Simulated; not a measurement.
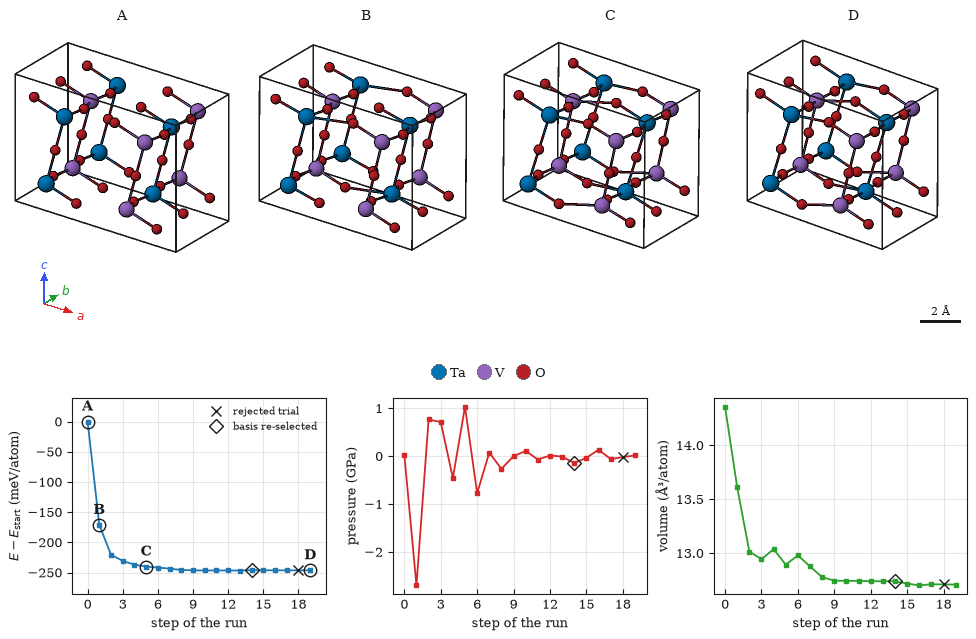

Frames of a relaxation of a crystal of TaVO$_{5}$ (set up in C2/m), marked on the history of the run. The picture is a ball-and-stick view of the conventional cell (2 times the calculation's cell), seen slightly off an axis. Lengths and directions refer to the drawn axes.

Case: 2 of 4 Ta sites taken by V, cell and atoms relaxed.

Theory: DFT PBEsol, scalar-relativistic, plane waves, PAW.

Input
```yaml
crystal:
  lattice:
    - [4.4372699885, -3.538540496, 0.238710751]
    - [4.4372699885, 3.538540496, 0.238710751]
    - [-1.7041304233, 0.0, 6.3095478737]
  atoms:
    - { symbol: Ta, position: [0.3067655988, 0.3067655988, 0.7874839902] }
    - { symbol: V, position: [0.8067655988, 0.8067655988, 0.7874839902], spin: 2.0 }
    - { symbol: V, position: [0.6932344012, 0.6932344012, 0.2125160098], spin: 2.0 }
    - { symbol: Ta, position: [0.1932344012, 0.1932344012, 0.2125160098] }
    - { symbol: O, position: [0.0961698423, 0.5961698423, 0.8038427186] }
    - { symbol: O, position: [0.5961698423, 0.0961698423, 0.8038427186] }
    - { symbol: O, position: [0.9038301577, 0.4038301577, 0.1961572814] }
    - { symbol: O, position: [0.4038301577, 0.9038301577, 0.1961572814] }
    - { symbol: O, position: [0.6188534319, 0.6188534319, 0.8666667878] }
    - { symbol: O, position: [0.1188534319, 0.1188534319, 0.8666667878] }
    - { symbol: O, position: [0.3811465681, 0.3811465681, 0.1333332122] }
    - { symbol: O, position: [0.8811465681, 0.8811465681, 0.1333332122] }
    - { symbol: O, position: [0.75, 0.75, 0.5] }
    - { symbol: O, position: [0.25, 0.25, 0.5] }
basis:
  ecutwfc: 420
kpoints:
  mp_grid: { grid: [6, 6, 4] }
hamiltonian:
  xc: pbesol
scf:
  occupations: { method: gaussian, width: 0.02 }
output:
  forces: true
  stress: true
  eigenvalues: true
  populations: true
magnetization:
  spin_polarized: true
relax:
  adjacent_minimum: "off"
  f_tol: 0.015
  max_steps: 60
  cell: { stress_tol: 0.15 }
```

Command:
```bash
dft run input.yaml --threads 2 --pin off --max-ram 5120MiB --backend cpu --events-out ev --progress --plain --runs-dir out
```

Question: What happens along the run?

Answer: The run was cut off at its time limit before the relaxation converged, so the last structure is only a point on the way. The largest moves relative to the cell, 0.20 Å, are those of O10 and O11. O10 goes along [−3 0 1]. Largest moves by element: O 0.20 Å, Ta 0.14 Å, V 0.10 Å. The drawn cell changes as follows: a 8.887 → 7.526 Å (−15.3 %), b 7.077 → 7.381 Å (+4.3 %), c 6.536 → 6.598 Å (+1.0 %), β 102.0° → 103.8°; the volume changes by −11.5 %. Some distances before and after: Ta1–O9 2.713 → 2.030 Å, V2–O10 2.713 → 2.092 Å, V2–O12 2.219 → 2.461 Å, Ta1–O5 1.802 → 1.949 Å. New near contacts form, among them: Ta1–O9 (2.71 → 2.03 Å), Ta4–O12 (2.71 → 2.03 Å), V2–O10 (2.71 → 2.09 Å), V3–O11 (2.71 → 2.09 Å). Among the angles between lasting bonds that change: O7–Ta4–O8 158.0° → 171.4°, V3–O7–Ta4 158.0° → 166.6°, O7–Ta4–O11 99.2° → 94.0°. The space group stays C2/m (No. 12). After 17 accepted moves (19 points after the start) the energy has fallen by 246 meV per atom. Largest force component: 5 eV/Å at the start, 0.004 eV/Å at the end. The pressure goes from 0.03 to 0.02 GPa. The line search rejected the trial step at point 18 of the run, counted from 0. At 1 point the geometry stayed and the basis and grid were re-selected for the new cell (energy shift of 0.5 meV per atom at most each time). The program noted that the starting moments weren't kept. Energy changes below include the shifts from bases selected anew. From step 0 to 1: O atoms move most (0.11 Å), volume −5.2 %, energy −171 meV per atom. From step 1 to 5: O atoms move most (0.21 Å), volume −5.3 %, energy −68.9 meV per atom. From step 5 to 19: V atoms move most (0.08 Å), volume −1.4 %, energy −6.1 meV per atom.

Run time: a run of the PBEsol cell relaxation behind this (14 atoms in its input) was stopped at its time limit after 23 min of wall time on 2 threads of Arm Neoverse V1, with a peak memory of 1.4 GiB. The host was shared, so the time is rough. The program was a development build.
